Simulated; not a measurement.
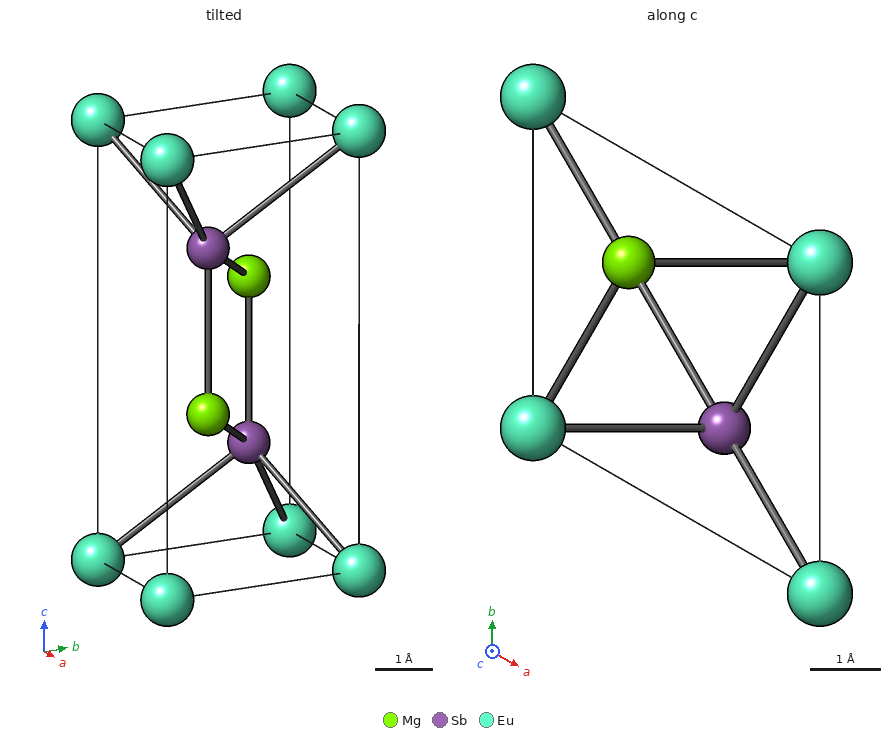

A ball-and-stick rendering, viewed slightly off an axis and along the c axis. The wireframe shows the conventional unit cell.

EuMg2Sb2, space group P-3m1 (No. 164), a = 4.76 Å, b = 4.76 Å, c = 7.83 Å, α = 90.00°, β = 90.00°, γ = 120.00°.

The calculation: DFT, PAW plane waves, r2SCAN+U, with a cutoff energy of 500 eV, k-points about 0.25 Å⁻¹ apart, Methfessel-Paxton smearing of 0.023 eV, U_eff = 4.71 eV on Eu f, collinear spins. The state is ferromagnetic, in a cell of 10 atoms.

Classify it as metallic or gapped, with the value.

A semiconductor at this level, with a gap of 0.85 eV on the k-mesh (the true edges may lie between mesh points, so the gap can be somewhat smaller).

What is the pressure at this volume?

The computed pressure is -1.3 GPa (stretched: it would shrink).

Note that this is a structure as deposited in the Crystallography Open Database, scaled to 104.1 % of the listed volume, and that it hasn't been relaxed. It was the input of a calculation with the program.

The run behind this (10 atoms in its input) took 2.4 min (wall time) on 2 threads (processor not recorded). The program was a development build.
